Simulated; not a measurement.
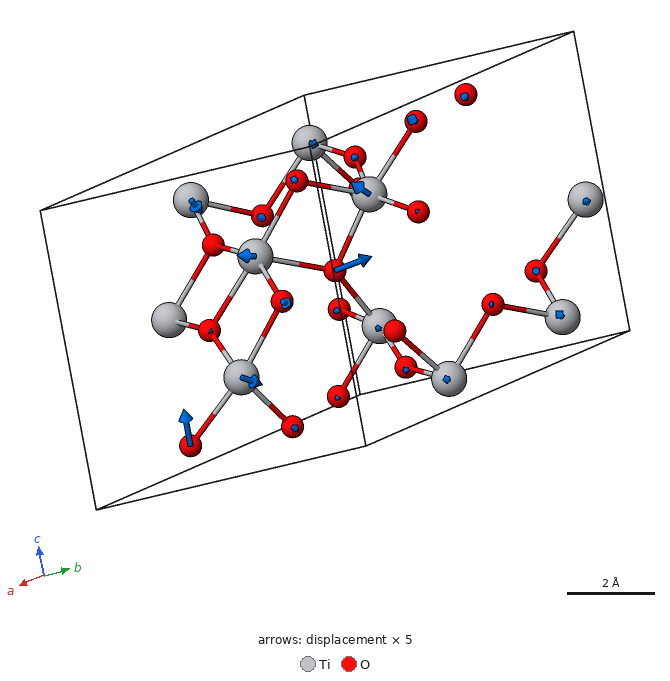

A relaxation of a defect cell of composition Ti₁₀O₁₉ (cell charge +2). The starting structure is drawn; blue arrows show the displacements, magnified 5 times.

Style: ball-and-stick. Shown: the cell of the calculation (origin shifted), from a free direction.

Case: O vacancy (site e), charge +2, atoms relaxed at the host's cell.

Computed with DFT PBE+U, scalar-relativistic, plane waves, PAW. Set-up: plane-wave cutoff 420 eV; k-point mesh 2 × 2 × 2; occupations gaussian; smearing width 0.01 eV; mesh shifted by (0.5, 0.5, 0.5); U Ti 4.0 eV; no spin polarisation; atoms relaxed in a fixed cell; force threshold 0.025 eV/Å; at most 45 steps.

**Which element moves most?**

Oxygen: up to 0.19 Å, against 0.12 Å for titanium.

**What did the optimiser do to the structure, and how much energy did it gain?**

Over 5 geometry steps the energy falls by 0.519 eV per cell of the calculation. Largest force component: 2.1 eV/Å at the start, 0.013 eV/Å at the end. The largest moves, 0.19 Å, are those of O atoms. By element the largest moves are O 0.19 Å, Ti 0.12 Å. The cell stays as it was. Among the contacts that change: O–Ti 2.109 → 2.372 Å, O–Ti 1.876 → 1.800 Å, O–Ti 1.932 → 1.858 Å, O–Ti 1.965 → 1.891 Å. Among the angles between lasting bonds that change: Ti–O–Ti 118.6° → 133.0°, O–Ti–O 138.1° → 125.4°, O–Ti–O 169.8° → 160.1°.

Limits of the set-up: the periodic images lie only 7.8 Å apart, so the values are limited by the cell's size; the cell is charged, on a uniform background, and energies carry no finite-size correction.

Run time: the PBE+U relaxation behind this (29 atoms in its input) took 71 s on 4 threads of Arm Neoverse V2, with a peak memory of 1.3 GiB. Command: `dft run input.yaml --threads 4 --pin off --max-ram 10240MiB --backend cpu --events-out ev --progress --plain --runs-dir out`. The machine was shared, and the program was a development build.
